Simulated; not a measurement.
**ZnSi$_{53}$ (charge −2): geometry relaxation (part 3 of 3)**

ZnSi$_{53}$ (defect cell, 54 atoms in the cell, total charge −2); DFT PBE, scalar-relativistic, plane waves, PAW, no spin polarisation; cutoff 420 eV, 2×2×2 k-mesh, Gaussian smearing of 0.01 eV. The structure derives from an entry of the Crystallography Open Database.

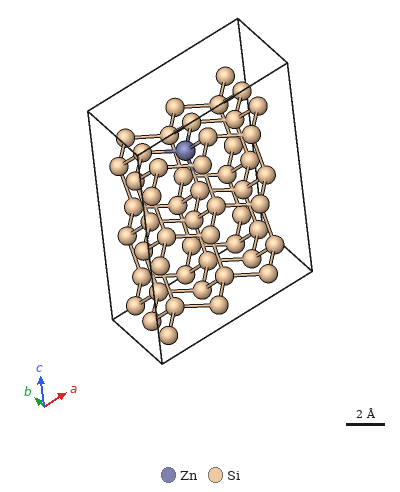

*The geometry at step 3 of the log (ball-and-stick view of the cell of the calculation, seen slightly off an axis).*

Trajectory as extended XYZ, continued
```
54
Lattice="8.2045 0.0000 -8.2045 0.0000 8.2045 -8.2045 8.2045 8.2045 0.0000" Properties=species:S:1:pos:R:3:forces:R:3 step=2 energy=-37002.24385
Zn    9.5775    9.5695   -6.8643   -0.1003   0.0212   0.2122
Si    4.0887    4.0940   -6.8733    0.0154   0.0167   0.0033
Si    6.8455    6.8447   -6.8746   -0.0225  -0.0294   0.0222
Si    9.6066    6.8475   -4.1169   -0.0371  -0.0420   0.0351
Si    4.0859    1.3283   -4.1165   -0.0184  -0.0307  -0.0217
Si    6.8379    4.0928   -4.1075   -0.0106   0.0149   0.0157
Si    9.6064   12.2986   -9.5630   -0.0350   0.0394  -0.0384
Si    4.1085    6.8286   -9.5830   -0.0146   0.0157   0.0146
Si    6.8450    9.5317   -9.5625    0.0226  -0.0253   0.0179
Si    6.8506    9.6072   -4.1193   -0.0329   0.0117   0.0336
Si    1.3303    4.0874   -4.1190    0.0153   0.0453   0.0418
Si    4.0940    6.8460   -4.1058    0.0151  -0.0115   0.0138
Si    6.8366    6.8463   -1.3623   -0.0124  -0.0136  -0.0138
Si    1.3650    1.3668   -1.3805    0.0014  -0.0040   0.0168
Si    4.0946    4.0936   -1.3630    0.0146   0.0191  -0.0118
Si    6.8501   12.2922   -6.8025   -0.0326   0.0371  -0.0120
Si    1.3649    6.8257   -6.8386    0.0003   0.0186  -0.0021
Si    4.1115    9.5713   -6.8387   -0.0162  -0.0034  -0.0023
Si   12.2877    9.6117   -9.5575   -0.0148   0.0492   0.0153
Si    6.8278    4.1060   -9.5856    0.0155  -0.0059   0.0270
Si    9.5299    6.8471   -9.5595    0.0226  -0.0289  -0.0242
Si   12.2886    6.8489   -6.7984    0.0230  -0.0281  -0.0234
Si    6.8223    1.3667   -6.8387    0.0124  -0.0001   0.0011
Si    9.5695    4.1121   -6.8386   -0.0010  -0.0135   0.0006
Si   12.3163   12.3111  -12.3021   -0.0265  -0.0059  -0.0154
Si    6.8277    6.8253  -12.3024    0.0133   0.0238  -0.0128
Si    9.5696    9.5711  -12.2958   -0.0027   0.0005  -0.0131
Si    8.2202    8.2162   -8.1822   -0.0294   0.0540  -0.0568
Si   10.9093   10.9331   -8.1814    0.1150  -0.0483  -0.0759
Si    5.4690    5.4669   -8.1887   -0.0028   0.0040  -0.0023
Si    8.1994    5.4870   -5.4680    0.0122  -0.0114  -0.0141
Si   10.9087    8.2198   -5.4928    0.0201   0.1058  -0.0298
Si    5.4424    2.7331   -5.4705    0.0301   0.0042  -0.0047
Si    8.2011   10.9381  -10.9164    0.0078  -0.0001  -0.0256
Si   10.9190   13.6729  -10.9446    0.0034   0.0021   0.0051
Si    5.4676    8.2244  -10.9444   -0.0014  -0.0183   0.0053
Si    5.4905    8.2037   -5.4709   -0.0299  -0.0076  -0.0056
Si    8.2232   10.9221   -5.4901    0.0901  -0.1273  -0.1169
Si    2.7351    5.4511   -5.4684   -0.0123   0.0170  -0.0084
Si    5.4663    5.4694   -2.7350    0.0022  -0.0014  -0.0026
Si    8.2019    8.2036   -2.7594    0.0047  -0.0082   0.0300
Si    2.7336    2.7333   -2.7595   -0.0057   0.0020   0.0297
Si    5.4915   10.9376   -8.2067   -0.0306  -0.0004   0.0043
Si    8.1996   13.6547   -8.2085    0.0102   0.0176   0.0097
Si    2.7356    8.2008   -8.2093    0.0013   0.0001  -0.0006
Si   10.9362    8.2053  -10.9133   -0.0152  -0.0053  -0.0358
Si   13.6717   10.9125  -10.9413    0.0101  -0.0015  -0.0096
Si    8.2259    5.4670  -10.9425   -0.0103  -0.0065  -0.0079
Si   10.9387    5.4900   -8.2074   -0.0167  -0.0195   0.0137
Si   13.6431    8.2060   -8.2046    0.0406  -0.0084   0.0089
Si    8.1988    2.7364   -8.2090    0.0033  -0.0017   0.0013
Si   10.9398   10.9408  -13.6725   -0.0012  -0.0024  -0.0039
Si   13.6722   13.6723  -13.7009    0.0088  -0.0072   0.0132
Si    8.1991    8.2015  -13.6727    0.0013  -0.0023  -0.0010
54
Lattice="8.2045 0.0000 -8.2045 0.0000 8.2045 -8.2045 8.2045 8.2045 0.0000" Properties=species:S:1:pos:R:3:forces:R:3 step=3 energy=-37002.25022
Zn    9.5693    9.5714   -6.8408    0.0003   0.0000   0.0015
Si    4.0885    4.0900   -6.8759    0.0002   0.0006  -0.0005
Si    6.8455    6.8473   -6.8757   -0.0006  -0.0002  -0.0006
Si    9.6060    6.8476   -4.1154    0.0006  -0.0008   0.0005
Si    4.0878    1.3293   -4.1156    0.0004  -0.0009   0.0003
Si    6.8391    4.0962   -4.1089    0.0022  -0.0021  -0.0010
Si    9.6061   12.2948   -9.5629    0.0009   0.0003  -0.0004
Si    4.1062    6.8294   -9.5804    0.0002  -0.0004  -0.0002
Si    6.8453    9.5339   -9.5626    0.0000  -0.0011  -0.0002
Si    6.8461    9.6079   -4.1157    0.0006   0.0010  -0.0011
Si    1.3280    4.0896   -4.1158   -0.0013   0.0008   0.0007
Si    4.0947    6.8409   -4.1086   -0.0027   0.0030  -0.0024
Si    6.8387    6.8409   -1.3644    0.0027   0.0024   0.0029
Si    1.3648    1.3663   -1.3784   -0.0003   0.0006  -0.0004
Si    4.0948    4.0966   -1.3645   -0.0026  -0.0021   0.0030
Si    6.8458   12.2943   -6.8022   -0.0014   0.0011   0.0010
Si    1.3648    6.8265   -6.8390   -0.0005   0.0004   0.0005
Si    4.1088    9.5708   -6.8389   -0.0002   0.0007   0.0004
Si   12.2930    9.6083   -9.5626    0.0008  -0.0003  -0.0014
Si    6.8283    4.1077   -9.5807    0.0000   0.0008  -0.0003
Si    9.5321    6.8475   -9.5625   -0.0003  -0.0008  -0.0009
Si   12.2923    6.8481   -6.8017    0.0007  -0.0011   0.0001
Si    6.8253    1.3666   -6.8390    0.0000  -0.0010   0.0007
Si    9.5693    4.1109   -6.8390    0.0004   0.0002   0.0001
Si   12.3109   12.3123  -12.3025    0.0006   0.0010   0.0000
Si    6.8280    6.8296  -12.3023   -0.0001  -0.0012   0.0001
Si    9.5693    9.5711  -12.2994   -0.0004  -0.0007  -0.0002
Si    8.2222    8.2242   -8.1856    0.0002   0.0000  -0.0013
Si   10.9162   10.9183   -8.1863   -0.0008  -0.0015   0.0015
Si    5.4673    5.4683   -8.1863   -0.0007   0.0020   0.0017
Si    8.2012    5.4889   -5.4708   -0.0001  -0.0014  -0.0008
Si   10.9145    8.2251   -5.4928    0.0033  -0.0013   0.0005
Si    5.4466    2.7340   -5.4710    0.0018   0.0011  -0.0006
Si    8.2013   10.9386  -10.9209   -0.0011   0.0016  -0.0022
Si   10.9166   13.6731  -10.9417   -0.0021   0.0022   0.0005
Si    5.4669    8.2237  -10.9416   -0.0011   0.0012   0.0012
Si    5.4871    8.2031   -5.4709   -0.0008  -0.0012  -0.0001
Si    8.2232   10.9172   -5.4932   -0.0020   0.0006   0.0025
Si    2.7329    5.4484   -5.4711    0.0000   0.0016   0.0003
Si    5.4670    5.4685   -2.7368   -0.0002   0.0005   0.0008
Si    8.2012    8.2030   -2.7567    0.0002  -0.0004   0.0010
Si    2.7327    2.7342   -2.7568   -0.0006   0.0003   0.0011
Si    5.4870   10.9387   -8.2068   -0.0008   0.0008  -0.0010
Si    8.2013   13.6530   -8.2070   -0.0006   0.0016  -0.0006
Si    2.7343    8.2011   -8.2085    0.0000   0.0008  -0.0001
Si   10.9370    8.2035  -10.9208    0.0017  -0.0021  -0.0016
Si   13.6719   10.9182  -10.9417   -0.0006  -0.0018   0.0009
Si    8.2224    5.4686  -10.9416    0.0013  -0.0002   0.0003
Si   10.9372    5.4893   -8.2068   -0.0003  -0.0015  -0.0011
Si   13.6511    8.2034   -8.2066    0.0015  -0.0007  -0.0019
Si    8.1999    2.7361   -8.2085    0.0009  -0.0017   0.0004
Si   10.9388   10.9407  -13.6740   -0.0008  -0.0019  -0.0015
Si   13.6715   13.6735  -13.6967    0.0005  -0.0007  -0.0007
Si    8.1999    8.2013  -13.6740    0.0010   0.0018  -0.0014
54
Lattice="8.2045 0.0000 -8.2045 0.0000 8.2045 -8.2045 8.2045 8.2045 0.0000" Properties=species:S:1:pos:R:3:forces:R:3 step=4 energy=-37002.25022
Zn    9.5693    9.5714   -6.8408    0.0003   0.0001   0.0015
Si    4.0885    4.0900   -6.8759    0.0002   0.0006  -0.0006
Si    6.8455    6.8473   -6.8757   -0.0007  -0.0002  -0.0007
Si    9.6060    6.8476   -4.1154    0.0007  -0.0008   0.0006
Si    4.0878    1.3293   -4.1156    0.0004  -0.0010   0.0002
Si    6.8391    4.0962   -4.1089    0.0022  -0.0021  -0.0011
Si    9.6061   12.2948   -9.5629    0.0010   0.0003  -0.0004
Si    4.1062    6.8294   -9.5804    0.0002  -0.0004  -0.0002
Si    6.8453    9.5339   -9.5626    0.0000  -0.0012  -0.0002
Si    6.8461    9.6079   -4.1157    0.0006   0.0011  -0.0011
Si    1.3280    4.0896   -4.1158   -0.0014   0.0008   0.0008
Si    4.0947    6.8409   -4.1086   -0.0027   0.0030  -0.0024
Si    6.8387    6.8409   -1.3644    0.0028   0.0024   0.0029
Si    1.3648    1.3663   -1.3784   -0.0003   0.0005  -0.0003
Si    4.0948    4.0966   -1.3645   -0.0026  -0.0022   0.0030
Si    6.8458   12.2943   -6.8022   -0.0014   0.0012   0.0011
Si    1.3648    6.8265   -6.8390   -0.0005   0.0004   0.0004
Si    4.1088    9.5708   -6.8389   -0.0003   0.0007   0.0004
Si   12.2930    9.6083   -9.5626    0.0008  -0.0002  -0.0014
Si    6.8283    4.1077   -9.5807   -0.0001   0.0008  -0.0003
Si    9.5321    6.8475   -9.5625   -0.0003  -0.0008  -0.0009
Si   12.2923    6.8481   -6.8017    0.0007  -0.0011   0.0001
Si    6.8253    1.3666   -6.8390    0.0000  -0.0010   0.0007
Si    9.5693    4.1109   -6.8390    0.0003   0.0002   0.0002
Si   12.3109   12.3123  -12.3025    0.0006   0.0010   0.0000
Si    6.8280    6.8296  -12.3023   -0.0001  -0.0012   0.0001
Si    9.5693    9.5711  -12.2994   -0.0004  -0.0007  -0.0002
Si    8.2222    8.2242   -8.1856    0.0003   0.0002  -0.0012
Si   10.9162   10.9183   -8.1863   -0.0009  -0.0017   0.0016
Si    5.4673    5.4683   -8.1863   -0.0007   0.0019   0.0018
Si    8.2012    5.4889   -5.4708   -0.0002  -0.0014  -0.0007
Si   10.9145    8.2251   -5.4928    0.0032  -0.0011   0.0004
Si    5.4466    2.7340   -5.4710    0.0018   0.0011  -0.0006
Si    8.2013   10.9386  -10.9209   -0.0012   0.0016  -0.0022
Si   10.9166   13.6731  -10.9417   -0.0022   0.0022   0.0005
Si    5.4669    8.2237  -10.9416   -0.0011   0.0013   0.0012
Si    5.4871    8.2031   -5.4709   -0.0008  -0.0013  -0.0001
Si    8.2232   10.9172   -5.4932   -0.0018   0.0005   0.0023
Si    2.7329    5.4484   -5.4711    0.0000   0.0016   0.0003
Si    5.4670    5.4685   -2.7368   -0.0002   0.0005   0.0008
Si    8.2012    8.2030   -2.7567    0.0002  -0.0004   0.0011
Si    2.7327    2.7342   -2.7568   -0.0006   0.0004   0.0011
Si    5.4870   10.9387   -8.2068   -0.0008   0.0008  -0.0010
Si    8.2013   13.6530   -8.2070   -0.0007   0.0016  -0.0006
Si    2.7343    8.2011   -8.2085    0.0000   0.0008  -0.0001
Si   10.9370    8.2035  -10.9208    0.0017  -0.0022  -0.0016
Si   13.6719   10.9182  -10.9417   -0.0006  -0.0019   0.0010
Si    8.2224    5.4686  -10.9416    0.0014  -0.0002   0.0003
Si   10.9372    5.4893   -8.2068   -0.0003  -0.0015  -0.0011
Si   13.6511    8.2034   -8.2066    0.0015  -0.0008  -0.0019
Si    8.1999    2.7361   -8.2085    0.0009  -0.0017   0.0004
Si   10.9388   10.9407  -13.6740   -0.0008  -0.0019  -0.0015
Si   13.6715   13.6735  -13.6967    0.0005  -0.0007  -0.0008
Si    8.1999    8.2013  -13.6740    0.0010   0.0019  -0.0014
```

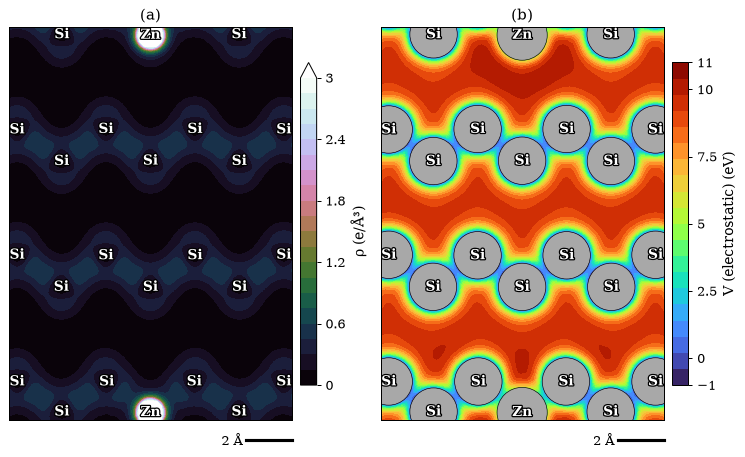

*(a) valence charge density (pseudo); (b) electrostatic potential energy of an electron on the (011̄) plane of the calculation cell. Grey discs, where drawn, cover atomic cores.*

The section cuts through Zn and Si sites. Zn–Si (2.33 Å): the density is about 0.5 e/Å³ at the midpoint. Si–Si (2.38 Å): the density is about 0.56 e/Å³ at the midpoint, a local maximum along the line. Away from the nuclei the density in this plane falls to 0.02 e/Å³ at its lowest. Outside the cores the potential energy rises away from the atoms and is highest about 2.0 Å from the nearest atoms; outside the discs it spans about 11 eV, and its zero is arbitrary. Core electrons are frozen (PAW), so the fields are smoothed inside the atomic spheres.

This output came from the following input.

Input file
```yaml
crystal:
  lattice:
    - [8.2045149731, 0.0, -8.2045149731]
    - [0.0, 8.2045149731, -8.2045149731]
    - [8.2045149731, 8.2045149731, 0.0]
  atoms:
    - { symbol: Zn, position: [0.4206711358, 0.4184202716, 0.7474633156] }
    - { symbol: Si, position: [0.4177561716, 0.418122621, 0.0813651818] }
    - { symbol: Si, position: [0.4184319159, 0.4181885048, 0.4154208208] }
    - { symbol: Si, position: [0.418443839, 0.0825582155, 0.7510624558] }
    - { symbol: Si, position: [0.4182665516, 0.082649155, 0.0807723242] }
    - { symbol: Si, position: [0.4171341421, 0.083365856, 0.4162486334] }
    - { symbol: Si, position: [0.417748856, 0.7484790175, 0.7510028277] }
    - { symbol: Si, position: [0.4174630778, 0.7498957546, 0.0827668017] }
    - { symbol: Si, position: [0.4182491688, 0.7479185833, 0.4155124015] }
    - { symbol: Si, position: [0.0840019085, 0.4179197232, 0.7507806422] }
    - { symbol: Si, position: [0.0830408124, 0.4179908624, 0.0813257975] }
    - { symbol: Si, position: [0.0828094341, 0.4173997301, 0.4167231331] }
    - { symbol: Si, position: [0.0828249681, 0.0838556364, 0.7502688957] }
    - { symbol: Si, position: [0.0837664663, 0.0838424481, 0.0827613536] }
    - { symbol: Si, position: [0.083054118, 0.0834308357, 0.4162796862] }
    - { symbol: Si, position: [0.0830145462, 0.7484873079, 0.750851696] }
    - { symbol: Si, position: [0.0835445075, 0.7500010942, 0.0828714511] }
    - { symbol: Si, position: [0.0837586147, 0.7498969045, 0.4167085272] }
    - { symbol: Si, position: [0.7470637655, 0.4180861335, 0.7509724056] }
    - { symbol: Si, position: [0.7501012653, 0.4172118393, 0.082652529] }
    - { symbol: Si, position: [0.7476581548, 0.418211963, 0.4156273319] }
    - { symbol: Si, position: [0.7476760764, 0.0827349154, 0.7510899767] }
    - { symbol: Si, position: [0.7495161762, 0.0838690199, 0.0827813137] }
    - { symbol: Si, position: [0.7497096512, 0.0837884164, 0.4166622559] }
    - { symbol: Si, position: [0.7500927817, 0.7497740793, 0.7500890131] }
    - { symbol: Si, position: [0.749919646, 0.7499001068, 0.0827835051] }
    - { symbol: Si, position: [0.7495090037, 0.7499045445, 0.4167479223] }
    - { symbol: Si, position: [0.5007393307, 0.4971368037, 0.5010977094] }
    - { symbol: Si, position: [0.4951993693, 0.5023013144, 0.8334184314] }
    - { symbol: Si, position: [0.4995167731, 0.4994671208, 0.1669273459] }
    - { symbol: Si, position: [0.4993327548, 0.1675525046, 0.5004290409] }
    - { symbol: Si, position: [0.5005849883, 0.1683699365, 0.8294076772] }
    - { symbol: Si, position: [0.4991402292, 0.1674844572, 0.1656864397] }
    - { symbol: Si, position: [0.4991339074, 0.8328023584, 0.5003666326] }
    - { symbol: Si, position: [0.499510878, 0.8340591876, 0.8323396275] }
    - { symbol: Si, position: [0.4993824051, 0.8341885477, 0.167052549] }
    - { symbol: Si, position: [0.1677524741, 0.4995220939, 0.5002623593] }
    - { symbol: Si, position: [0.165343358, 0.501096073, 0.8344304995] }
    - { symbol: Si, position: [0.1671016651, 0.4996105226, 0.1662575857] }
    - { symbol: Si, position: [0.1665846644, 0.1669198778, 0.4997887095] }
    - { symbol: Si, position: [0.1677680524, 0.1674014715, 0.8323872703] }
    - { symbol: Si, position: [0.1676497319, 0.1673725293, 0.1657255232] }
    - { symbol: Si, position: [0.1676319345, 0.8328784381, 0.50023165] }
    - { symbol: Si, position: [0.1670981363, 0.8333911666, 0.8324807791] }
    - { symbol: Si, position: [0.1669808266, 0.833464822, 0.1663313386] }
    - { symbol: Si, position: [0.8321646763, 0.4995323564, 0.5004469006] }
    - { symbol: Si, position: [0.8341594051, 0.4993905942, 0.8322682348] }
    - { symbol: Si, position: [0.8340799064, 0.4994733108, 0.1669378336] }
    - { symbol: Si, position: [0.8324764493, 0.1675929509, 0.5004697074] }
    - { symbol: Si, position: [0.8321830362, 0.1675611677, 0.8324080773] }
    - { symbol: Si, position: [0.833418677, 0.1668195047, 0.1662883761] }
    - { symbol: Si, position: [0.8334111738, 0.8334143759, 0.4996961269] }
    - { symbol: Si, position: [0.8340682078, 0.8340577173, 0.8323570051] }
    - { symbol: Si, position: [0.8331962818, 0.8334913923, 0.1663700161] }
  host:
    lattice:
      - [0.0, 2.7348383244, 2.7348383244]
      - [2.7348383244, 0.0, 2.7348383244]
      - [2.7348383244, 2.7348383244, 0.0]
    atoms:
      - { symbol: Si, position: [0.75, 0.75, 0.75] }
      - { symbol: Si, position: [0.5, 0.5, 0.5] }
total_charge: -2
basis:
  ecutwfc: 420
  xc_grid: 2
kpoints:
  mp_grid: { grid: [2, 2, 2], shift: [0.0, 0.0, 0.0] }
hamiltonian:
  xc: pbe
scf:
  occupations: { method: gaussian, width: 0.01 }
output:
  forces: true
  stress: false
  eigenvalues: true
  charged_corrections:
    defect_position: [0.41666667, 0.41666667, 0.75]
    epsilon: [[12.9813, 0.0, 0.0], [0.0, 12.9813, 0.0], [0.0, 0.0, 12.9813]]
  write_density: true
  write_potential: true
  elf: true
  volumetric_format: npy
relax:
  adjacent_minimum: "off"
  f_tol: 0.025
  max_steps: 60
```

Launch command:
```bash
dft run input.yaml --threads 8 --pin off --max-ram 22528MiB --backend cpu --events-out ev --progress --plain --runs-dir out
```

Results in brief

- outcome: converged
- electrons treated: 226
- free energy: −37002.2502 eV
- Fermi energy: 6.594 eV
- gap on the k-point mesh: 0.28 eV
- final volume: 1104.56 Å³
- largest force (length of the vector) at the end: 0.005 eV/Å
- hardware: 8 threads of Arm Neoverse V1, 24 GiB of memory available, shared host
- wall time: 80 s (CPU time 10 min)
- peak memory: 7.6 GiB
